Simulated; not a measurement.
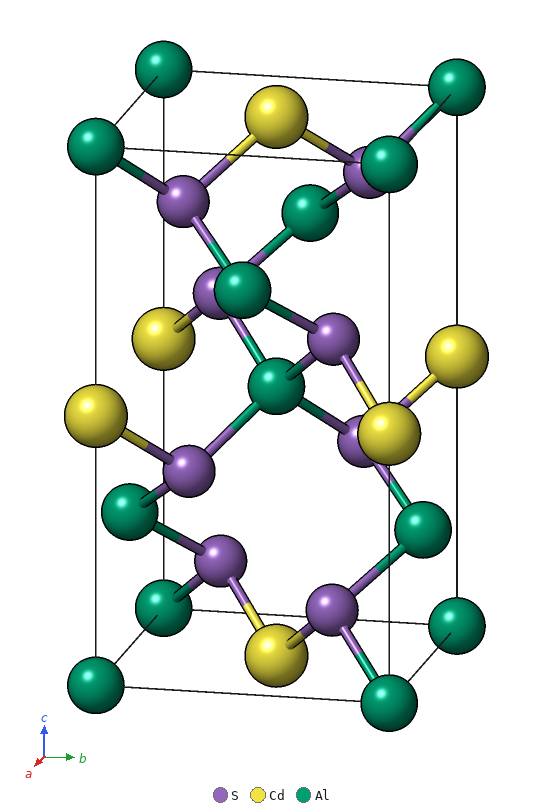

Ball-and-stick model, viewed slightly off an axis. One conventional unit cell is outlined, and atoms on its boundary appear in each equivalent place. Cell: a = 5.57 Å, b = 5.57 Å, c = 10.34 Å, α = 90.00°, β = 90.00°, γ = 90.00°.

Provenance: a structure as deposited in the Crystallography Open Database, scaled to 100.6 % of the listed volume; not relaxed. It went into a calculation with the program.

Caption:

The formula is Al$_{2}$CdS$_{4}$. Space group I-4 (No. 82), lattice body-centred tetragonal. It has 14 atoms to the cell (4 Al, 2 Cd, 8 S). S bonds to two Al and one Cd in a trigonal pyramidal arrangement (about 2.4 Å to Al, 2.4 Å to Cd). Each Cd has four S in a tetrahedral arrangement at about 2.4 Å. Al bonds to four S in a distorted tetrahedral arrangement at about 2.4 Å. The bonds build a three-dimensional framework.

Electronic-structure method: DFT, PAW plane waves, PBE. Parameters: plane-wave cutoff 420 eV, k-points about 0.26 Å⁻¹ apart, Methfessel-Paxton smearing of 0.11 eV, no spin polarisation.

Predict the gap.

A semiconductor at this level, with a gap of 2.59 eV on the k-mesh.

List the Bader charges.

Al +2.20 e; Cd +0.85 e; S -1.31 e.

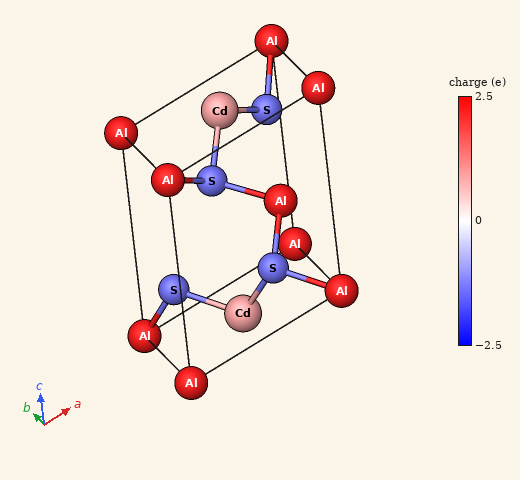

The atoms coloured by those charges. The run's cell of 7 atoms is drawn, so axes and origin can differ from the first picture.

Do the forces and the stress vanish for this geometry?

No. The largest force is 1.83 eV/Å, on S. The pressure is -0.4 GPa. The stress isn't hydrostatic: its largest component is 0.9 GPa in size.

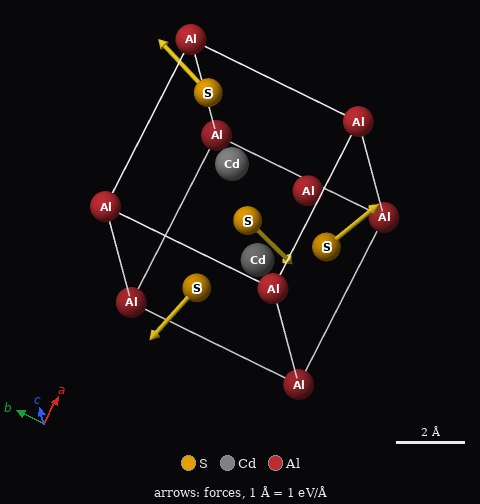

The forces as arrows. The run's cell of 7 atoms is drawn, so axes and origin can differ from the first picture.

Run time: the run behind this (7 atoms in its input) took 1.7 min (wall time) on one thread (processor not recorded). The program was a development build.
